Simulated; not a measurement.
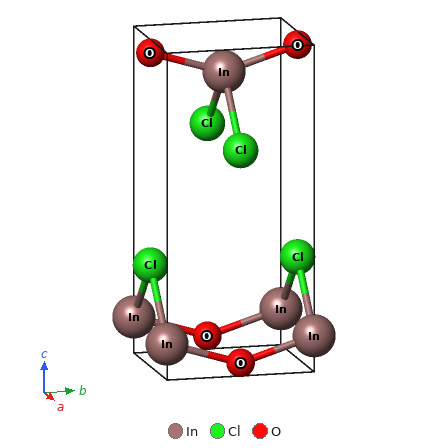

System: InClO, space group Pmmn (No. 59). The picture shows the conventional cell.

The given structure:
```xyz
6
Lattice="3.5763 0.0000 0.0000 0.0000 4.1509 0.0000 0.0000 0.0000 9.1354" Properties=species:S:1:pos:R:3 pbc="T T T"
In    0.0000    0.0000    1.0088
In    1.7882    2.0755    8.1267
Cl    0.0000    2.0755    6.3022
Cl    1.7882    0.0000    2.8332
O     1.7882    0.0000    8.7685
O     0.0000    2.0755    0.3669
```

Computed with an electronic-structure code: infrared-active and silent optical phonons at the zone centre of an insulator with atoms at rest in the given cell, intensity summed over the level, zero macroscopic field, imaginary frequencies are negative; PAW. Level: PBE, no spin polarisation.

```csv
setting,value
wave cutoff,420 eV
k mesh,8×8×4
occupations,fixed
pressure,0 GPa
```

What does the calculation give for the infrared spectrum of the zone-centre phonons?

The strongest infrared line is at 424.6 cm⁻¹, followed by 271.6 (74 % of it), 432.3 (19 % of it) and 150.8 (12 % of it).

```json
{"frequency (cm⁻¹)": "68.7", "infrared ((D/Å)²/amu)": "0"}
{"frequency (cm⁻¹)": "80.9", "infrared ((D/Å)²/amu)": "0.705"}
{"frequency (cm⁻¹)": "87.2", "infrared ((D/Å)²/amu)": "0"}
{"frequency (cm⁻¹)": "146.7", "infrared ((D/Å)²/amu)": "0"}
{"frequency (cm⁻¹)": "147.3", "infrared ((D/Å)²/amu)": "0"}
{"frequency (cm⁻¹)": "150.8", "infrared ((D/Å)²/amu)": "3.08"}
{"frequency (cm⁻¹)": "161.6", "infrared ((D/Å)²/amu)": "0"}
{"frequency (cm⁻¹)": "264.4", "infrared ((D/Å)²/amu)": "1.8"}
{"frequency (cm⁻¹)": "271.6", "infrared ((D/Å)²/amu)": "18.6"}
{"frequency (cm⁻¹)": "280.4", "infrared ((D/Å)²/amu)": "0"}
{"frequency (cm⁻¹)": "333.6", "infrared ((D/Å)²/amu)": "0"}
{"frequency (cm⁻¹)": "400.0", "infrared ((D/Å)²/amu)": "0"}
{"frequency (cm⁻¹)": "424.6", "infrared ((D/Å)²/amu)": "25"}
{"frequency (cm⁻¹)": "432.3", "infrared ((D/Å)²/amu)": "4.78"}
{"frequency (cm⁻¹)": "583.4", "infrared ((D/Å)²/amu)": "0"}
```

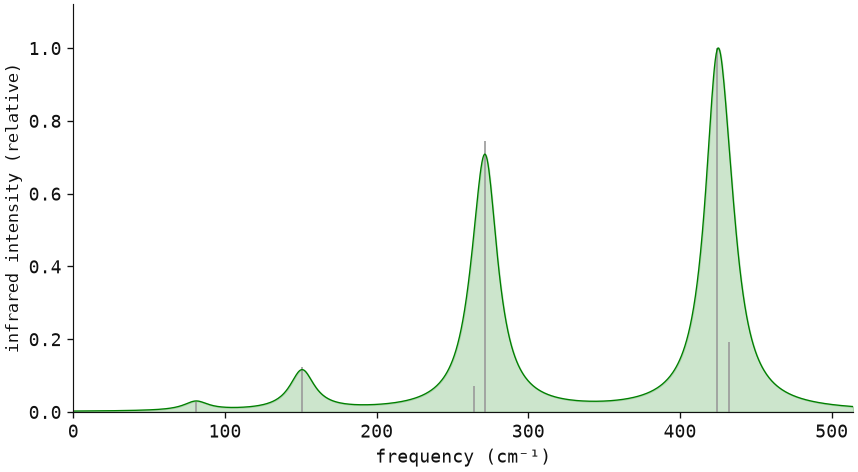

Lines are broadened by Lorentzians of 20 cm⁻¹ full width; the spectrum is scaled to its strongest line. These are zero-field (TO) frequencies; inactive modes don't show.

Keep in mind: weakly bound, no dispersion correction.

The PBE phonon run behind this took 3.9 min on 4 threads (processor not recorded). The program was a development build.
